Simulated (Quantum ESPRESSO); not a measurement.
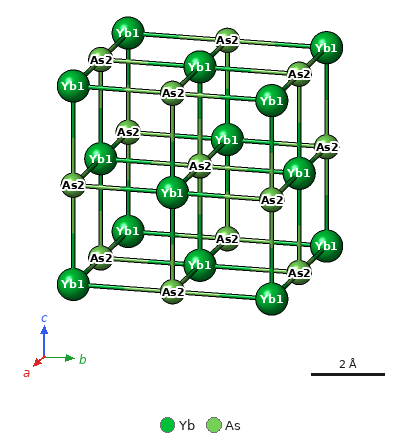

*The structure as given in the input (ball-and-stick view of the cell 4 times as large as that of the calculation, set on its symmetry axes, seen slightly off an axis; atoms are numbered from 1 in the order of the input). An atom can appear more than once, as a periodic image.*

Near neighbours in the periodic cell (some may lie outside the picture): Yb has 6 As at 2.85 Å; As has 6 Yb at 2.85 Å.

Run report: YbAs, band-structure run (part 1 of 3)

System: YbAs (2 atoms in the cell).
Method: Kohn-Sham DFT of a periodic cell, PBE, SSSP 1.3 efficiency PBE, spin-polarised (Quantum ESPRESSO 7.5).

The structure derives from an entry of the Crystallography Open Database.

The input:
```
&CONTROL
  calculation = 'scf'
  prefix = 'pwscf'
  outdir = './tmp'
  pseudo_dir = './pseudo'
  tprnfor = .true.
  tstress = .true.
  disk_io = 'low'
/
&SYSTEM
  ibrav = 0
  nat = 2
  ntyp = 2
  ecutwfc = 55
  ecutrho = 440
  nbnd = 25
  occupations = 'smearing'
  smearing = 'fd'
  degauss = 0.00367493
  nspin = 2
  starting_magnetization(1) = 0.0417
  starting_magnetization(2) = 0
/
&ELECTRONS
  conv_thr = 4d-10
  electron_maxstep = 120
  mixing_beta = 0.3
/
ATOMIC_SPECIES
Yb   173.0540 Yb.paw.z_24.atompaw.wentzcovitch.v1.2.upf
As    74.9216 As.pbe-n-rrkjus_psl.0.2.UPF
CELL_PARAMETERS bohr
   0.0000000000    5.3838297291    5.3838297291
   5.3838297291    0.0000000000    5.3838297291
   5.3838297291    5.3838297291    0.0000000000
ATOMIC_POSITIONS bohr
Yb     0.0000000000    0.0000000000    0.0000000000
As     5.3838297291    5.3838297291    5.3838297291
K_POINTS automatic
8 8 8 0 0 0
```

File pp_density.in:
```
&INPUTPP
  prefix = 'pwscf'
  outdir = './tmp'
  filplot = 'density.dat'
  plot_num = 0
/
&PLOT
  nfile = 1
  filepp(1) = 'density.dat'
  iflag = 3
  output_format = 6
  fileout = 'density.cube'
/
```

File pp_potential.in:
```
&INPUTPP
  prefix = 'pwscf'
  outdir = './tmp'
  filplot = 'potential.dat'
  plot_num = 11
/
&PLOT
  nfile = 1
  filepp(1) = 'potential.dat'
  iflag = 3
  output_format = 6
  fileout = 'potential.cube'
/
```

File pp_spin.in:
```
&INPUTPP
  prefix = 'pwscf'
  outdir = './tmp'
  filplot = 'spin.dat'
  plot_num = 6
/
&PLOT
  nfile = 1
  filepp(1) = 'spin.dat'
  iflag = 3
  output_format = 6
  fileout = 'spin.cube'
/
```

File bands.in:
```
&CONTROL
  calculation = 'bands'
  prefix = 'pwscf'
  outdir = './tmp'
  pseudo_dir = './pseudo'
  disk_io = 'low'
  verbosity = 'high'
/
&SYSTEM
  ibrav = 0
  nat = 2
  ntyp = 2
  ecutwfc = 55
  ecutrho = 440
  nbnd = 25
  occupations = 'smearing'
  smearing = 'fd'
  degauss = 0.00367493
  nspin = 2
  starting_magnetization(1) = 0.0417
  starting_magnetization(2) = 0
/
&ELECTRONS
  conv_thr = 1d-08
  electron_maxstep = 120
  mixing_beta = 0.3
  diago_full_acc = .true.
  startingwfc = 'random'
/
ATOMIC_SPECIES
Yb   173.0540 Yb.paw.z_24.atompaw.wentzcovitch.v1.2.upf
As    74.9216 As.pbe-n-rrkjus_psl.0.2.UPF
CELL_PARAMETERS bohr
   0.0000000000    5.3838297291    5.3838297291
   5.3838297291    0.0000000000    5.3838297291
   5.3838297291    5.3838297291    0.0000000000
ATOMIC_POSITIONS bohr
Yb     0.0000000000    0.0000000000    0.0000000000
As     5.3838297291    5.3838297291    5.3838297291
K_POINTS crystal
60
 0.0000000000  0.0000000000  0.0000000000 1
 0.0625000000  0.0000000000  0.0625000000 1
 0.1250000000  0.0000000000  0.1250000000 1
 0.1875000000  0.0000000000  0.1875000000 1
 0.2500000000  0.0000000000  0.2500000000 1
 0.3125000000  0.0000000000  0.3125000000 1
 0.3750000000  0.0000000000  0.3750000000 1
 0.4375000000  0.0000000000  0.4375000000 1
 0.5000000000  0.0000000000  0.5000000000 1
 0.5000000000  0.0625000000  0.5625000000 1
 0.5000000000  0.1250000000  0.6250000000 1
 0.5000000000  0.1875000000  0.6875000000 1
 0.5000000000  0.2500000000  0.7500000000 1
 0.4375000000  0.3125000000  0.7500000000 1
 0.3750000000  0.3750000000  0.7500000000 1
 0.3375000000  0.3375000000  0.6750000000 1
 0.3000000000  0.3000000000  0.6000000000 1
 0.2625000000  0.2625000000  0.5250000000 1
 0.2250000000  0.2250000000  0.4500000000 1
 0.1875000000  0.1875000000  0.3750000000 1
 0.1500000000  0.1500000000  0.3000000000 1
 0.1125000000  0.1125000000  0.2250000000 1
 0.0750000000  0.0750000000  0.1500000000 1
 0.0375000000  0.0375000000  0.0750000000 1
 0.0000000000  0.0000000000  0.0000000000 1
 0.0625000000  0.0625000000  0.0625000000 1
 0.1250000000  0.1250000000  0.1250000000 1
 0.1875000000  0.1875000000  0.1875000000 1
 0.2500000000  0.2500000000  0.2500000000 1
 0.3125000000  0.3125000000  0.3125000000 1
 0.3750000000  0.3750000000  0.3750000000 1
 0.4375000000  0.4375000000  0.4375000000 1
 0.5000000000  0.5000000000  0.5000000000 1
 0.5250000000  0.4500000000  0.5250000000 1
 0.5500000000  0.4000000000  0.5500000000 1
 0.5750000000  0.3500000000  0.5750000000 1
 0.6000000000  0.3000000000  0.6000000000 1
 0.6250000000  0.2500000000  0.6250000000 1
 0.5833333333  0.2500000000  0.6666666667 1
 0.5416666667  0.2500000000  0.7083333333 1
 0.5000000000  0.2500000000  0.7500000000 1
 0.5000000000  0.2857142857  0.7142857143 1
 0.5000000000  0.3214285714  0.6785714286 1
 0.5000000000  0.3571428571  0.6428571429 1
 0.5000000000  0.3928571429  0.6071428571 1
 0.5000000000  0.4285714286  0.5714285714 1
 0.5000000000  0.4642857143  0.5357142857 1
 0.5000000000  0.5000000000  0.5000000000 1
 0.4821428571  0.4821428571  0.5357142857 1
 0.4642857143  0.4642857143  0.5714285714 1
 0.4464285714  0.4464285714  0.6071428571 1
 0.4285714286  0.4285714286  0.6428571429 1
 0.4107142857  0.4107142857  0.6785714286 1
 0.3928571429  0.3928571429  0.7142857143 1
 0.3750000000  0.3750000000  0.7500000000 1
 0.6250000000  0.2500000000  0.6250000000 1
 0.5937500000  0.1875000000  0.5937500000 1
 0.5625000000  0.1250000000  0.5625000000 1
 0.5312500000  0.0625000000  0.5312500000 1
 0.5000000000  0.0000000000  0.5000000000 1
```

Launched with:
```bash
OMP_NUM_THREADS=1 pw.x -in pw.in > pw.out
OMP_NUM_THREADS=1 pp.x -in pp_density.in > pp_density.out
OMP_NUM_THREADS=1 pp.x -in pp_potential.in > pp_potential.out
OMP_NUM_THREADS=1 pp.x -in pp_spin.in > pp_spin.out
OMP_NUM_THREADS=1 pw.x -in bands.in > bands.out
```

The program's output:
```
This program is part of the open-source Quantum ESPRESSO suite
     for quantum simulation of materials; please cite
         "P. Giannozzi et al., J. Phys.:Condens. Matter 21 395502 (2009);
         "P. Giannozzi et al., J. Phys.:Condens. Matter 29 465901 (2017);
         "P. Giannozzi et al., J. Chem. Phys. 152 154105 (2020);
          URL
     in publications or presentations arising from this work. More details at

     file Yb.paw.z_24.atompaw.wentzcovitch.v1.2.upf: wavefunction(s)  6S 0P 5D 0D 4F 0F renormalized
     Message from routine setup:
     using ibrav=0 with symmetry is DISCOURAGED, use correct ibrav instead

     G-vector sticks info
     --------------------
     sticks:   dense  smooth     PW     G-vecs:    dense   smooth      PW
     Sum        1765     871    265                48767    17153    2837

     Using Slab Decomposition

     bravais-lattice index     =            0
     lattice parameter (alat)  =       7.6139  a.u.
     unit-cell volume          =     312.1073 (a.u.)^3
     number of atoms/cell      =            2
     number of atomic types    =            2
     number of electrons       =        29.00
     number of Kohn-Sham states=           25
     kinetic-energy cutoff     =      55.0000  Ry
     charge density cutoff     =     440.0000  Ry
     scf convergence threshold =      4.0E-10
     mixing beta               =       0.3000
     number of iterations used =            8  plain     mixing
     Exchange-correlation= PBE
                           (   1   4   3   4   0   0   0)

     celldm(1)=   7.613885  celldm(2)=   0.000000  celldm(3)=   0.000000
     celldm(4)=   0.000000  celldm(5)=   0.000000  celldm(6)=   0.000000

     crystal axes: (cart. coord. in units of alat)
               a(1) = (   0.000000   0.707107   0.707107 )
               a(2) = (   0.707107   0.000000   0.707107 )
               a(3) = (   0.707107   0.707107   0.000000 )

     reciprocal axes: (cart. coord. in units 2 pi/alat)
               b(1) = ( -0.707107  0.707107  0.707107 )
               b(2) = (  0.707107 -0.707107  0.707107 )
               b(3) = (  0.707107  0.707107 -0.707107 )

     PseudoPot. # 1 for Yb read from file:
     Yb.paw.z_24.atompaw.wentzcovitch.v1.2.upf
     Pseudo is Projector augmented-wave + core cor, Zval = 24.0
     Generated using ATOMPAW code
     Shape of augmentation charge: BESSEL
     Using radial grid of 1117 points,  8 beta functions with:
                l(1) =   0
                l(2) =   0
                l(3) =   1
                l(4) =   1
                l(5) =   2
                l(6) =   2
                l(7) =   3
                l(8) =   3
     Q(r) pseudized with 0 coefficients

     PseudoPot. # 2 for As read from file:
     As.pbe-n-rrkjus_psl.0.2.UPF
     Pseudo is Ultrasoft + core correction, Zval =  5.0
     Generated using "atomic" code by A. Dal Corso  v.5.0.99 svn rev. 10869
     Using radial grid of 1209 points,  4 beta functions with:
                l(1) =   0
                l(2) =   0
                l(3) =   1
                l(4) =   1
     Q(r) pseudized with 0 coefficients

     atomic species   valence    mass     pseudopotential
     Yb               24.00   173.05400     Yb( 1.00)
     As                5.00    74.92160     As( 1.00)

     Starting magnetic structure
     atomic species   magnetization
     Yb              0.042
     As              0.000

     48 Sym. Ops., with inversion, found

   Cartesian axes

     site n.     atom                  positions (alat units)
         1        Yb     tau(   1) = (   0.0000000   0.0000000   0.0000000  )
         2        As     tau(   2) = (   0.7071068   0.7071068   0.7071068  )

     number of k points=    29  Fermi-Dirac smearing, width (Ry)=  0.0037
                       cart. coord. in units 2pi/alat
        k(    1) = (   0.0000000   0.0000000   0.0000000), wk =   0.0019531
        k(    2) = (   0.0883883   0.0883883  -0.0883883), wk =   0.0156250
        k(    3) = (   0.1767767   0.1767767  -0.1767767), wk =   0.0156250
        k(    4) = (   0.2651650   0.2651650  -0.2651650), wk =   0.0156250
        k(    5) = (  -0.3535534  -0.3535534   0.3535534), wk =   0.0078125
        k(    6) = (   0.1767767   0.0000000   0.0000000), wk =   0.0117188
        k(    7) = (   0.2651650   0.0883883  -0.0883883), wk =   0.0468750
        k(    8) = (   0.3535534   0.1767767  -0.1767767), wk =   0.0468750
        k(    9) = (  -0.2651650  -0.4419417   0.4419417), wk =   0.0468750
        k(   10) = (  -0.1767767  -0.3535534   0.3535534), wk =   0.0468750
        k(   11) = (  -0.0883883  -0.2651650   0.2651650), wk =   0.0468750
        k(   12) = (   0.0000000  -0.1767767   0.1767767), wk =   0.0234375
        k(   13) = (   0.3535534   0.0000000   0.0000000), wk =   0.0117188
        k(   14) = (   0.4419417   0.0883883  -0.0883883), wk =   0.0468750
        k(   15) = (  -0.1767767  -0.5303301   0.5303301), wk =   0.0468750
        k(   16) = (  -0.0883883  -0.4419417   0.4419417), wk =   0.0468750
        k(   17) = (   0.0000000  -0.3535534   0.3535534), wk =   0.0234375
        k(   18) = (   0.5303301  -0.0000000   0.0000000), wk =   0.0117188
        k(   19) = (  -0.0883883  -0.6187184   0.6187184), wk =   0.0468750
        k(   20) = (   0.0000000  -0.5303301   0.5303301), wk =   0.0234375
        k(   21) = (  -0.7071068   0.0000000   0.0000000), wk =   0.0058594
        k(   22) = (   0.3535534   0.1767767   0.0000000), wk =   0.0468750
        k(   23) = (  -0.2651650  -0.4419417   0.6187184), wk =   0.0937500
        k(   24) = (  -0.1767767  -0.3535534   0.5303301), wk =   0.0468750
        k(   25) = (  -0.1767767  -0.5303301   0.7071068), wk =   0.0468750
        k(   26) = (  -0.0883883  -0.4419417   0.6187184), wk =   0.0937500
        k(   27) = (   0.0000000  -0.3535534   0.5303301), wk =   0.0468750
        k(   28) = (  -0.7071068   0.1767767  -0.0000000), wk =   0.0234375
        k(   29) = (  -0.7071068   0.3535534   0.0000000), wk =   0.0117188

     Dense  grid:    48767 G-vectors     FFT dimensions: (  54,  54,  54)

     Smooth grid:    17153 G-vectors     FFT dimensions: (  36,  36,  36)

     Generating pointlists ...
     new r_m :   0.2917 (alat units)  2.2208 (a.u.) for type    1
     new r_m :   0.2917 (alat units)  2.2208 (a.u.) for type    2

     Initial potential from superposition of free atoms

     starting charge      28.9958, renormalised to      29.0000
     Starting wfcs are   36 randomized atomic wfcs

     Self-consistent Calculation

     iteration #  1     ecut=    55.00 Ry     beta= 0.30
     Davidson diagonalization with overlap
     ethr =  1.00E-02,  avg # of iterations =  6.9

     total energy              =   -1029.28622623 Ry
     estimated scf accuracy    <       0.30834264 Ry

     total magnetization       =     0.11 Bohr mag/cell
     absolute magnetization    =     0.11 Bohr mag/cell

     iteration #  2     ecut=    55.00 Ry     beta= 0.30
     Davidson diagonalization with overlap
     ethr =  1.06E-03,  avg # of iterations =  2.2

     total energy              =   -1029.22070117 Ry
     estimated scf accuracy    <       1.82822776 Ry

     total magnetization       =     1.36 Bohr mag/cell
     absolute magnetization    =     1.40 Bohr mag/cell

     iteration #  3     ecut=    55.00 Ry     beta= 0.30
     Davidson diagonalization with overlap
     ethr =  1.06E-03,  avg # of iterations =  2.0

     total energy              =   -1029.46914874 Ry
     estimated scf accuracy    <       0.02880408 Ry

     total magnetization       =     0.23 Bohr mag/cell
     absolute magnetization    =     0.23 Bohr mag/cell

     iteration #  4     ecut=    55.00 Ry     beta= 0.30
     Davidson diagonalization with overlap
     ethr =  9.93E-05,  avg # of iterations =  3.3

     total energy              =   -1029.47144513 Ry
     estimated scf accuracy    <       0.01152171 Ry

     total magnetization       =     0.35 Bohr mag/cell
     absolute magnetization    =     0.35 Bohr mag/cell

     iteration #  5     ecut=    55.00 Ry     beta= 0.30
     Davidson diagonalization with overlap
     ethr =  3.97E-05,  avg # of iterations =  2.4

     total energy              =   -1029.47465667 Ry
     estimated scf accuracy    <       0.01458649 Ry

     total magnetization       =     0.17 Bohr mag/cell
     absolute magnetization    =     0.17 Bohr mag/cell

     iteration #  6     ecut=    55.00 Ry     beta= 0.30
     Davidson diagonalization with overlap
     ethr =  3.97E-05,  avg # of iterations =  1.2

     total energy              =   -1029.47502563 Ry
     estimated scf accuracy    <       0.00288566 Ry

     total magnetization       =     0.21 Bohr mag/cell
     absolute magnetization    =     0.21 Bohr mag/cell

     iteration #  7     ecut=    55.00 Ry     beta= 0.30
     Davidson diagonalization with overlap
     ethr =  9.95E-06,  avg # of iterations =  2.1

     total energy              =   -1029.47474914 Ry
     estimated scf accuracy    <       0.00057354 Ry

     total magnetization       =     0.18 Bohr mag/cell
     absolute magnetization    =     0.18 Bohr mag/cell

     iteration #  8     ecut=    55.00 Ry     beta= 0.30
     Davidson diagonalization with overlap
     ethr =  1.98E-06,  avg # of iterations =  2.9

     total energy              =   -1029.47439608 Ry
     estimated scf accuracy    <       0.00564103 Ry

     total magnetization       =     0.27 Bohr mag/cell
     absolute magnetization    =     0.27 Bohr mag/cell

     iteration #  9     ecut=    55.00 Ry     beta= 0.30
     Davidson diagonalization with overlap
     ethr =  1.98E-06,  avg # of iterations =  1.6

     total energy              =   -1029.47523917 Ry
     estimated scf accuracy    <       0.00005651 Ry

     total magnetization       =     0.14 Bohr mag/cell
     absolute magnetization    =     0.14 Bohr mag/cell

     iteration # 10     ecut=    55.00 Ry     beta= 0.30
     Davidson diagonalization with overlap
     ethr =  1.95E-07,  avg # of iterations =  1.0

     total energy              =   -1029.47521441 Ry
     estimated scf accuracy    <       0.00001002 Ry

     total magnetization       =     0.13 Bohr mag/cell
     absolute magnetization    =     0.13 Bohr mag/cell
```

Cost: the PBE band structure behind this (2 atoms in its input) took 4 min on one thread of Intel Xeon Platinum 8581C (Emerald Rapids). The host was shared, so the time is rough.
